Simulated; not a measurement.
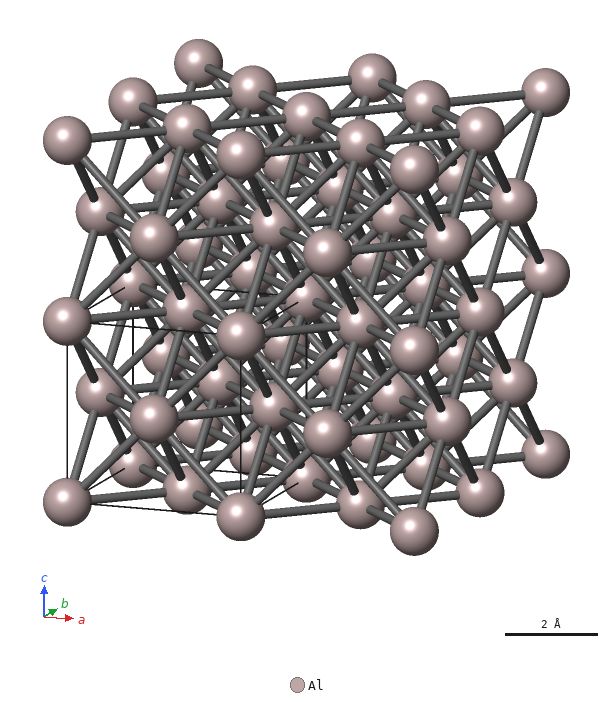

The input geometry (ball-and-stick view of the cell 4 times as large as that of the calculation, set on its symmetry axes, repeated 2 × 2 × 2, seen slightly off an axis). Near neighbours in the crystal (not all of them lie inside the picture): Al has 12 Al at 2.86 Å.

**Al: geometry relaxation**

System: Al (1 atom in the cell).
Method: DFT LDA, scalar-relativistic, plane waves, PAW, no spin polarisation.

The structure derives from an entry of the Crystallography Open Database.

## Log
```
Engine: dft, aarch64-unknown-linux-gnu
Pseudopotentials: kind: paw
Pseudopotential: Al, paw, valence charge 3, recommended cutoff 420 eV (normal), Al.paw
Functional definition: SPW92
  exchange = slater_x
  correlation = pw_c
Crystal: 1 atoms, lattice volume = 16.603 Å³
Basis set: ecut = 420 eV, 331 PW (Γ)
Bands: 6, of which v1, the nominal top of the filled ones, is band 2 counted from 1 (1 counted from 0)
Symmetry: 48 space group operations
Space group: Fm-3m (ITA 225), of the structure as read, at distance tolerance 2.6e-5 Å
k-points: 195 of 5832
Non-local potential: Al, projectors of the file, l = 0: 2, l = 1: 2, l = 2: 1
PAW form: soft (Blöchl's): semilocal exchange-correlation on the pseudo side does not see the compensation charge
PAW frozen core: Al, regenerated for the run's functional, and the local potential with it (the file was generated under x = pbe(κ = 0.804, μ = 0.2195149727645171), c = pbe(β = 0.06672455060314922))
PAW one-centre angular grid: Al, 110 points (default); XC on 64 Gauss nodes
Initial density: superposition of atomic densities (neutral atoms: chi_scale 0, normalization atom), corrected by the library's trained network
Initial wavefunctions: pseudopotential atomic-orbital guess
Functional: x = slater, c = lda
SCF iter   1: F=—  HF=-512.867571 eV  |F-HF|=—  |Δ(HF+E_count)|=         —  Δρ=3.33e-3  dr2=1.78e-3  ethr=1.77e-3  ⟨swp⟩=4.8  Hψ=10254  notcnv=0
preconditioner: auto → none  [metal: Δε(μ)=0.033 eV  Ē_g=13.057 eV  σ=0.100 eV  W_gap=0.18  n_scr=0 (ndim 8)  ℏωp=15.8 eV  f_vac=0.000  D(μ)=0.52/eV (n_scr^D=0)]
SCF iter   2: F=—  HF=-512.866971 eV  |F-HF|=—  |Δ(HF+E_count)|=   6.00e-4  Δρ=1.51e-3  dr2=3.50e-4  ethr=5.94e-5  ⟨swp⟩=1.0  Hψ=2730  notcnv=0  defer=1
SCF iter   3: F=—  HF=-512.866835 eV  |F-HF|=—  |Δ(HF+E_count)|=   1.37e-4  Δρ=4.37e-5  dr2=1.51e-7  ethr=1.17e-5  ⟨swp⟩=1.9  Hψ=1317  notcnv=0  defer=1
SCF iter   4: F=—  HF=-512.866835 eV  |F-HF|=—  |Δ(HF+E_count)|=   1.80e-7  Δρ=4.69e-6  dr2=2.48e-9  ethr=5.05e-9  ⟨swp⟩=1.2  Hψ=1132  notcnv=0  defer=1
iter 5 did not close the SCF: its close was put off for the readings that it lacked (scf_convergence_deferred on its scf_iter line)
SCF iter   5: F=-512.866835 eV  HF=-512.866835 eV  |F-HF|=3.41e-13  |Δ(HF+E_count)|=  5.16e-11  Δρ=1.54e-7  dr2=1.94e-12  ethr=8.26e-11  ⟨swp⟩=2.0  Hψ=1368  notcnv=0  defer=1
SCF iter   6: F=-512.866835 eV  HF=-512.866835 eV  |F-HF|=0.00e0  |Δ(HF+E_count)|=  4.55e-13  Δρ=2.18e-8  dr2=5.67e-14  ethr=1.00e-12  ⟨swp⟩=4.5  Hψ=4524  notcnv=0
SCF 1 converged in 6 iterations: F = -512.866835 eV  dr2 = 5.67e-14
  greatest PAW one-centre occupation: 0.458 electrons in one spin orbital (limit 2), on the Al atom at site 0 (counted from 0), in its partial waves of l = 0
relax step   1: F+E_penalty+E_count = -512.86683471 eV  Δ(F+E_penalty+E_count) = +0.000e0 eV  max|allowed force component| = 0.000e0 eV/Å  Δτ_max = 0.0000 Å  P = -3.643 GPa  Ω = 16.603 Å³  (6 SCF iters, accepted)
Crystal: 1 atoms, lattice volume = 15.722 Å³
Initial density: handed on by an earlier stage of this run
Initial wavefunctions: those handed on with the density
iter 1 solved again at ethr=1.19e-5 eV; its pass at ethr=3.10e-3 eV (dr2=3.57e-4 eV) is discarded
SCF iter   1: F=—  HF=-512.876964 eV  |F-HF|=—  |Δ(HF+E_count)|=         —  Δρ=1.57e-3  dr2=3.71e-4  ethr=1.19e-5  ⟨swp⟩=1.3  Hψ=11846  notcnv=0
preconditioner: auto → none  [metal: Δε(μ)=0.026 eV  Ē_g=13.528 eV  σ=0.100 eV  W_gap=0.14  n_scr=0 (ndim 8)  ℏωp=16.2 eV  f_vac=0.000  D(μ)=0.60/eV (n_scr^D=0)]
SCF iter   2: F=—  HF=-512.876598 eV  |F-HF|=—  |Δ(HF+E_count)|=   3.66e-4  Δρ=7.60e-4  dr2=8.63e-5  ethr=1.19e-5  ⟨swp⟩=1.0  Hψ=1170  notcnv=0
SCF iter   3: F=—  HF=-512.876483 eV  |F-HF|=—  |Δ(HF+E_count)|=   1.15e-4  Δρ=9.87e-6  dr2=1.08e-8  ethr=3.33e-9  ⟨swp⟩=7.1  Hψ=7615  notcnv=0
SCF iter   4: F=-512.876483 eV  HF=-512.876483 eV  |F-HF|=9.83e-11  |Δ(HF+E_count)|=   2.18e-9  Δρ=9.78e-7  dr2=7.14e-11  ethr=3.61e-10  ⟨swp⟩=3.9  Hψ=3898  notcnv=0
SCF 2 converged in 4 iterations: F = -512.876483 eV  dr2 = 7.14e-11
  greatest PAW one-centre occupation: 0.457 electrons in one spin orbital (limit 2), on the Al atom at site 0 (counted from 0), in its partial waves of l = 0
relax step   2: F+E_penalty+E_count = -512.87648305 eV  Δ(F+E_penalty+E_count) = -9.648e-3 eV  max|allowed force component| = 0.000e0 eV/Å  Δτ_max = 0.0000 Å  P = +0.472 GPa  Ω = 15.722 Å³  energy of the carried Pulay correction = +4.040e-4 eV  (4 SCF iters, dr2 threshold 1.00e-7 eV, accepted)
Crystal: 1 atoms, lattice volume = 15.818 Å³
iter 1 solved again at ethr=1.58e-7 eV; its pass at ethr=3.10e-3 eV (dr2=4.74e-6 eV) is discarded
SCF iter   1: F=—  HF=-512.876574 eV  |F-HF|=—  |Δ(HF+E_count)|=         —  Δρ=1.84e-4  dr2=5.19e-6  ethr=1.58e-7  ⟨swp⟩=2.5  Hψ=11198  notcnv=0
preconditioner: auto → none  [metal: Δε(μ)=0.024 eV  Ē_g=13.475 eV  σ=0.100 eV  W_gap=0.14  n_scr=0 (ndim 8)  ℏωp=16.2 eV  f_vac=0.000  D(μ)=0.60/eV (n_scr^D=0)]
SCF iter   2: F=—  HF=-512.876569 eV  |F-HF|=—  |Δ(HF+E_count)|=   5.00e-6  Δρ=8.92e-5  dr2=1.20e-6  ethr=1.58e-7  ⟨swp⟩=1.0  Hψ=1170  notcnv=0
SCF iter   3: F=-512.876567 eV  HF=-512.876567 eV  |F-HF|=2.17e-11  |Δ(HF+E_count)|=   1.57e-6  Δρ=1.05e-6  dr2=1.20e-10  ethr=3.33e-9  ⟨swp⟩=5.1  Hψ=4261  notcnv=0
SCF 3 converged in 3 iterations: F = -512.876567 eV  dr2 = 1.20e-10
relax step   3: F+E_penalty+E_count = -512.87656723 eV  Δ(F+E_penalty+E_count) = -8.418e-5 eV  max|allowed force component| = 0.000e0 eV/Å  Δτ_max = 0.0000 Å  P = -0.038 GPa  Ω = 15.818 Å³  energy of the carried Pulay correction = +3.588e-4 eV  (3 SCF iters, dr2 threshold 1.00e-7 eV, accepted)
Initial wavefunctions: pseudopotential atomic-orbital guess (no wavefunctions were taken with the density)
iter 1 solved again at ethr=2.56e-9 eV; its pass at ethr=3.10e-3 eV (dr2=7.67e-8 eV) is discarded
SCF iter   1: F=—  HF=-512.876296 eV  |F-HF|=—  |Δ(HF+E_count)|=         —  Δρ=3.43e-5  dr2=1.72e-8  ethr=2.56e-9  ⟨swp⟩=3.3  Hψ=13995  notcnv=0
SCF iter   2: F=—  HF=-512.876296 eV  |F-HF|=—  |Δ(HF+E_count)|=   7.29e-8  Δρ=1.72e-5  dr2=4.19e-9  ethr=5.72e-10  ⟨swp⟩=1.0  Hψ=1171  notcnv=0
SCF iter   3: F=-512.876296 eV  HF=-512.876296 eV  |F-HF|=1.16e-11  |Δ(HF+E_count)|=   2.54e-8  Δρ=4.30e-7  dr2=7.95e-12  ethr=1.00e-12  ⟨swp⟩=3.9  Hψ=4712  notcnv=0
SCF 4 converged in 3 iterations: F = -512.876296 eV  dr2 = 7.95e-12
relax step   4: F+E_penalty+E_count = -512.87629626 eV  Δ(F+E_penalty+E_count) = +2.710e-4 eV  max|allowed force component| = 0.000e0 eV/Å  Δτ_max = 0.0000 Å  P = -0.074 GPa  Ω = 15.818 Å³  stress off target by 7.41e-2 GPa  SCF on the basis re-selected at this cell (its energy is not comparable with the rows above)  (3 SCF iters)
basis re-selected at this cell: Δ(F+E_penalty+E_count) = +2.710e-4 eV, ΔP = -0.036 GPa vs the last step (what re-selecting the basis moved, of the pressure what is left beyond the Pulay correction that the steps carried, after the strain that the cell walked since its last selection, with what the two solves' SCF thresholds leave and, on support functions, any second-order correction that the steps lacked; it is no measure of the basis error at this ecutwfc). This SCF's stress stands 7.41e-2 GPa from its target on what of the cell is left free (relax.cell.stress_tol is 5.00e-2 GPa) and its largest allowed force component is 0.00e0 eV/Å (relax.f_tol is 5.00e-3 eV/Å): not within both, so this SCF does not close the relaxation
Crystal: 1 atoms, lattice volume = 15.804 Å³
iter 1 solved again at ethr=3.28e-9 eV; its pass at ethr=3.10e-3 eV (dr2=9.83e-8 eV) is discarded
SCF iter   1: F=—  HF=-512.876306 eV  |F-HF|=—  |Δ(HF+E_count)|=         —  Δρ=2.66e-5  dr2=1.08e-7  ethr=3.28e-9  ⟨swp⟩=2.6  Hψ=11193  notcnv=0
preconditioner: auto → none  [metal: Δε(μ)=0.024 eV  Ē_g=13.483 eV  σ=0.100 eV  W_gap=0.14  n_scr=0 (ndim 8)  ℏωp=16.2 eV  f_vac=0.000  D(μ)=0.60/eV (n_scr^D=0)]
SCF iter   2: F=—  HF=-512.876306 eV  |F-HF|=—  |Δ(HF+E_count)|=   1.05e-7  Δρ=1.29e-5  dr2=2.50e-8  ethr=3.28e-9  ⟨swp⟩=1.0  Hψ=1170  notcnv=0
SCF iter   3: F=-512.876306 eV  HF=-512.876306 eV  |F-HF|=6.82e-13  |Δ(HF+E_count)|=   3.31e-8  Δρ=1.52e-7  dr2=2.44e-12  ethr=4.58e-10  ⟨swp⟩=5.0  Hψ=2996  notcnv=0
SCF 5 converged in 3 iterations: F = -512.876306 eV  dr2 = 2.44e-12
relax step   5: F+E_penalty+E_count = -512.87630632 eV  Δ(F+E_penalty+E_count) = -1.006e-5 eV  max|allowed force component| = 0.000e0 eV/Å  Δτ_max = 0.0000 Å  P = -0.001 GPa  Ω = 15.804 Å³  energy of the carried Pulay correction = +6.775e-6 eV  (3 SCF iters, accepted)
iter 1 solved again at ethr=2.20e-9 eV; its pass at ethr=3.10e-3 eV (dr2=6.59e-8 eV) is discarded
SCF iter   1: F=—  HF=-512.876295 eV  |F-HF|=—  |Δ(HF+E_count)|=         —  Δρ=1.15e-6  dr2=1.89e-11  ethr=2.20e-9  ⟨swp⟩=3.3  Hψ=14006  notcnv=0
SCF iter   2: F=-512.876295 eV  HF=-512.876295 eV  |F-HF|=2.93e-11  |Δ(HF+E_count)|=  1.29e-10  Δρ=5.80e-7  dr2=4.87e-12  ethr=1.00e-12  ⟨swp⟩=3.9  Hψ=5451  notcnv=0
SCF 6 converged in 2 iterations: F = -512.876295 eV  dr2 = 4.87e-12
relax step   6: F+E_penalty+E_count = -512.87629496 eV  Δ(F+E_penalty+E_count) = +1.136e-5 eV  max|allowed force component| = 0.000e0 eV/Å  Δτ_max = 0.0000 Å  P = -0.002 GPa  Ω = 15.804 Å³  stress off target by 1.89e-3 GPa  SCF on the basis re-selected at this cell (its energy is not comparable with the rows above)  (2 SCF iters)
```

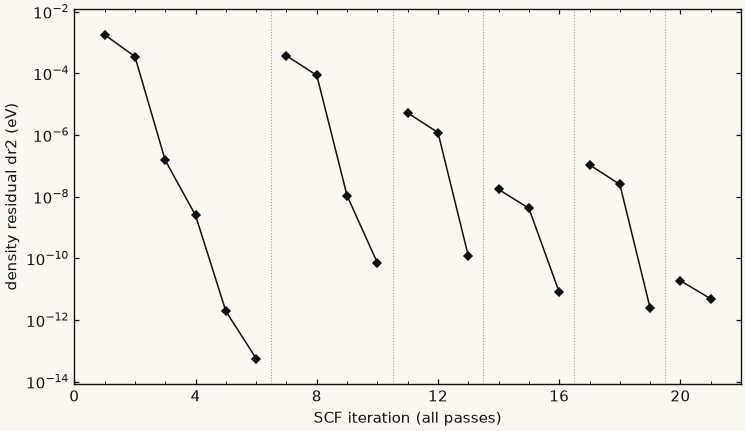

Convergence of the self-consistent field: density residual dr2 against the SCF iteration. The dotted lines part the SCF passes of the relaxation: geometry steps, rejected trials and re-solves on a re-selected basis. The 6 passes take 2 to 6 iterations each, 21 in all.

```
basis re-selected at this cell: Δ(F+E_penalty+E_count) = +1.136e-5 eV, ΔP = -0.001 GPa vs the last step (what re-selecting the basis moved, of the pressure what is left beyond the Pulay correction that the steps carried, after the strain that the cell walked since its last selection, with what the two solves' SCF thresholds leave and, on support functions, any second-order correction that the steps lacked; it is no measure of the basis error at this ecutwfc). This SCF's stress stands 1.89e-3 GPa from its target on what of the cell is left free (relax.cell.stress_tol is 5.00e-2 GPa) and its largest allowed force component is 0.00e0 eV/Å (relax.f_tol is 5.00e-3 eV/Å): within both
SCF converged after 2 iterations
Free energy (F): -512.876295 eV
Harris-Foulkes:  -512.876295 eV  (|F-HF|=2.93e-11)
Internal energy: -512.873311 eV  (E = F + TS)
E sigma→0 (E₀):  -512.874803 eV
Entropy (-TS):   -0.002984 eV (-2.984 meV/atom)
Fermi energy:    8.179950 eV
--- Per-component energies (eV) ---
  E_band       = 10.997993
  E_kinetic    = 23.505351
  E_local      = 9.943242  (includes V_loc(G=0)·N_el)
  E_nonlocal   = 11.029324
  E_hartree    = 0.107954
  E_xc         = -39.619408
  E_vxc        = -29.655405  (∫ρ·V_xc dr)
  E_paw        = -443.317135  (= ΣΔE_a)
  E_vpaw       = -4.040424  (= ΣTr[D̂ρ^β])
  E_aug_tail   = -0.000004  (compensation charges beyond the density's cutoff)
  E_ewald      = -74.578351
  E_core_change = 0.055717  (= ΣΔE_core)
  E_smearing   = -0.002984  (= −TS)
  E_closure    = 0.000000  (closes the sum)
  Σ components = -512.876295   (vs F -512.876295, Δ=0.00e0)
--- Forces (eV/Å), atoms counted from 1 ---
  atom   1  Al     0.00000000     0.00000000    -0.00000000
  max |Σ_I F_I| component: 1.39e-32 eV/Å
--- Stress (GPa, compression-positive) ---
       -0.001890       0.000000       0.000000
        0.000000      -0.001890       0.000000
        0.000000       0.000000      -0.001890
  P = ⅓ Tr σ = -0.0019 GPa (-0.019 kbar)
--- Band table (eV; the first three rows and the last of 195) ---
  k-point 0: bands = ["-3.2057", "20.8786", "20.8786", "20.8786", "22.6559", "22.6559"]
  k-point 1: bands = ["-3.1196", "19.4306", "20.6093", "20.6093", "23.0560", "23.0560"]
  k-point 2: bands = ["-2.8616", "17.2068", "20.1333", "20.1333", "23.2902", "23.8934"]
  k-point 194: bands = ["6.8658", "7.8072", "8.1584", "9.6358", "22.8837", "24.3366"]
--- Relaxed structure (4 steps of the walk, 4 accepted, 2 SCFs on fresh bases) ---
  F+E_penalty+E_count = -512.87629496 eV   max|allowed force component| = 0.000e0 eV/Å   (the final SCF, on the basis selected at the relaxed cell)
  cell:  # Å, volume = 15.8042 Å³
    - [-3.5054567282561375e-33, 1.9918095695475637, 1.9918095695475637]
    - [1.9918095695475637, 2.6878087473524234e-33, 1.9918095695475637]
    - [1.9918095695475637, 1.9918095695475637, -8.176479809037148e-34]
  atoms:
    - { symbol: Al, position: [0.0, 0.0, 0.0] }
```

## Trajectory as extended XYZ (Å, eV, eV/Å), 6 frames, from step=1 to step=6
```
1
Lattice="0.0000 2.0248 2.0248 2.0248 0.0000 2.0248 2.0248 2.0248 0.0000" Properties=species:S:1:pos:R:3:forces:R:3 step=1 energy=-512.86684 pressure_GPa=-3.64
Al    0.0000    0.0000    0.0000    0.0000   0.0000   0.0000
1
Lattice="0.0000 1.9884 1.9884 1.9884 0.0000 1.9884 1.9884 1.9884 0.0000" Properties=species:S:1:pos:R:3:forces:R:3 step=2 energy=-512.87648 pressure_GPa=0.47
Al    0.0000    0.0000    0.0000    0.0000   0.0000   0.0000
1
Lattice="0.0000 1.9924 1.9924 1.9924 0.0000 1.9924 1.9924 1.9924 0.0000" Properties=species:S:1:pos:R:3:forces:R:3 step=3 energy=-512.87657 pressure_GPa=-0.04
Al    0.0000    0.0000    0.0000    0.0000   0.0000   0.0000
1
Lattice="0.0000 1.9924 1.9924 1.9924 0.0000 1.9924 1.9924 1.9924 0.0000" Properties=species:S:1:pos:R:3:forces:R:3 step=4 energy=-512.87630 pressure_GPa=-0.07
Al    0.0000    0.0000    0.0000    0.0000   0.0000   0.0000
1
Lattice="0.0000 1.9918 1.9918 1.9918 0.0000 1.9918 1.9918 1.9918 0.0000" Properties=species:S:1:pos:R:3:forces:R:3 step=5 energy=-512.87631 pressure_GPa=-0.00
Al    0.0000    0.0000    0.0000    0.0000   0.0000   0.0000
1
Lattice="0.0000 1.9918 1.9918 1.9918 0.0000 1.9918 1.9918 1.9918 0.0000" Properties=species:S:1:pos:R:3:forces:R:3 step=6 energy=-512.87630 pressure_GPa=-0.00
Al    0.0000    0.0000    0.0000    0.0000   0.0000   0.0000
```

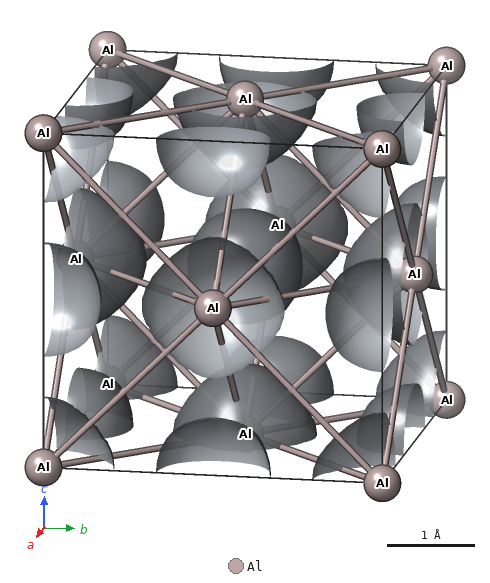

Isosurface of the electron localisation function at 0.4 (grey), seen slightly off an axis. Only the valence region is drawn (cores and ρ < 0.01 e/Å³ removed). Sticks mark near contacts. The outline is the cell set on symmetry axes. The ELF exceeds this value in one network that runs through the whole crystal, counted in one cell of 4 atoms. Profiles from the grid: Al–Al (2.82 Å): the ELF is about 0.60 at the midpoint, which marks nearly free electrons, as in a simple metal. The plotted fields are those of the smooth pseudo-waves, so they aren't physical inside the PAW spheres.

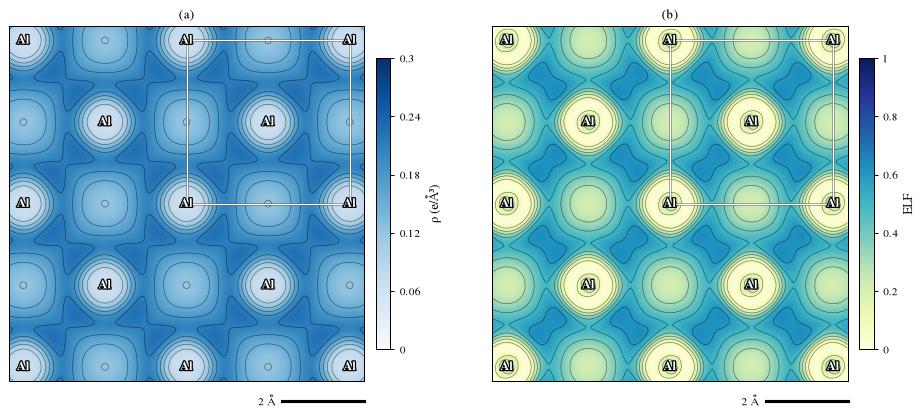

(a) valence electron density; (b) ELF on the (010) plane of the conventional cell. Atoms in the plane: Al. Away from the nuclei the density in this plane falls to 0.12 e/Å³ at its lowest.

This output came from the following input.

## The input
```yaml
crystal:
  lattice:
    - [0.0, 2.024805, 2.024805]
    - [2.024805, 0.0, 2.024805]
    - [2.024805, 2.024805, 0.0]
  atoms:
    - { symbol: Al, position: [0.0, 0.0, 0.0] }
basis:
  ecutwfc: 420
kpoints:
  mp_grid: { grid: [18, 18, 18] }
hamiltonian:
  xc: lda
scf:
  occupations: { method: gaussian, width: 0.1 }
output:
  forces: true
  stress: true
  eigenvalues: true
  write_density: true
  write_potential: true
  elf: true
  volumetric_format: npy
relax:
  adjacent_minimum: "off"
  f_tol: 0.005
  max_steps: 80
  cell: { stress_tol: 0.05 }
```

Launched with:
```bash
dft run input.yaml --threads 1 --pin off --max-ram 2560MiB --backend cpu --events-out ev --progress --plain --runs-dir out
```

## Results in brief

```json
{"quantity": "outcome", "value": "converged"}
{"quantity": "space group (tolerance 0.01 Å)", "value": "Fm-3m (225)"}
{"quantity": "electrons treated", "value": "3"}
{"quantity": "free energy", "value": "−512.8763 eV"}
{"quantity": "Fermi energy", "value": "8.180 eV"}
{"quantity": "gap on the k-point mesh", "value": "none (metallic)"}
{"quantity": "pressure", "value": "0.00 GPa"}
{"quantity": "final volume", "value": "15.80 Å³"}
{"quantity": "largest force (length of the vector) at the end", "value": "under 0.001 eV/Å"}
{"quantity": "final cell", "value": "a = 2.817 Å, b = 2.817 Å, c = 2.817 Å, α = 60.00°, β = 60.00°, γ = 60.00°"}
{"quantity": "hardware", "value": "1 thread of Arm Neoverse V1, 24 GiB of memory available, shared host"}
{"quantity": "wall time", "value": "9.4 s"}
{"quantity": "peak memory", "value": "0.28 GiB"}
```
